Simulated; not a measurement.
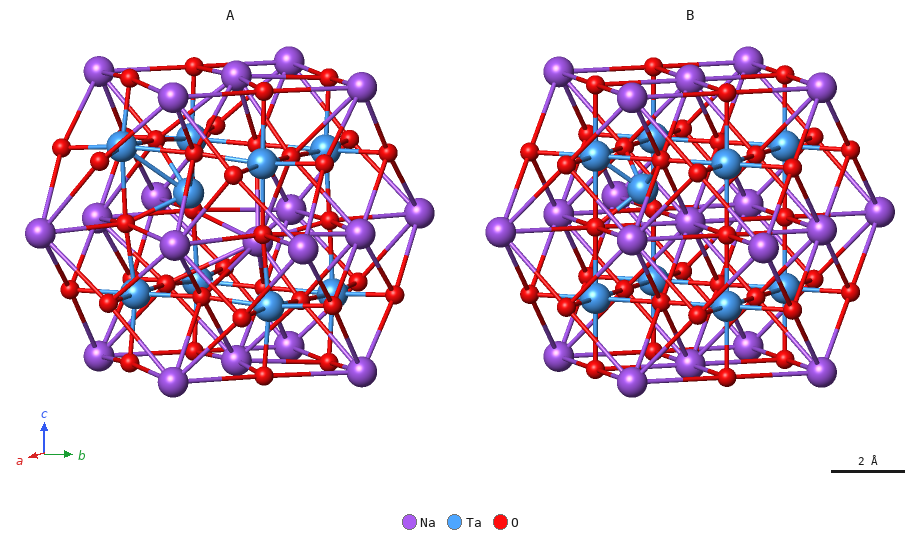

Two geometries of a defect cell of composition Na8Ta9O24, drawn at one scale. One is the start of a relaxation, the other its converged end. A ball-and-stick model of the atoms within 5.8 Å of the atom that moves most (axes of the cell of the calculation (origin shifted)), seen slightly off an axis.

All numbers below come from an electronic-structure code, DFT PBE, scalar-relativistic, plane waves, PAW. (plane-wave cutoff 420 eV; k-point mesh 2 × 2 × 2; occupations gaussian; smearing width 0.01 eV; mesh shifted by (0.5, 0.5, 0.5); collinear spin; atoms relaxed in a fixed cell; force threshold 0.025 eV/Å; at most 45 steps)

**Which geometry has the lower energy?**

Structure A is the relaxed one. Case: Ta interstitial, charge +0, atoms relaxed at the host's cell. The atom that moves furthest is a Na atom (1.01 Å along [−1 1 −1]). Largest moves by element: Na 1.01 Å, Ta 0.49 Å, O 0.32 Å. The cell doesn't change. Some distances before and after: Na–O 2.812 → 3.989 Å, Na–Ta 1.722 → 2.516 Å, Na–Ta 3.444 → 2.723 Å, Ta–Ta 1.722 → 2.427 Å. Bonds break: Na–O (2.81 → 3.99 Å). Among the angles between lasting bonds that change: Na–O–Na 90.0° → 113.6°, Ta–O–Ta 125.3° → 103.5°, Na–O–Na 90.0° → 71.0°. Over 10 geometry steps the energy falls by 22.500 eV per cell of the calculation. The largest force component goes from 31 to 0.024 eV/Å. Cost: 3.3 min on 4 threads of Intel(R) Xeon(R) 6975P-C (Granite Rapids) (shared host), peak memory 2.3 GiB.

Limits of the set-up: the k-point mesh is coarse for a cell with partly filled bands; the periodic images lie only 8.0 Å apart, so the values are limited by the cell's size.
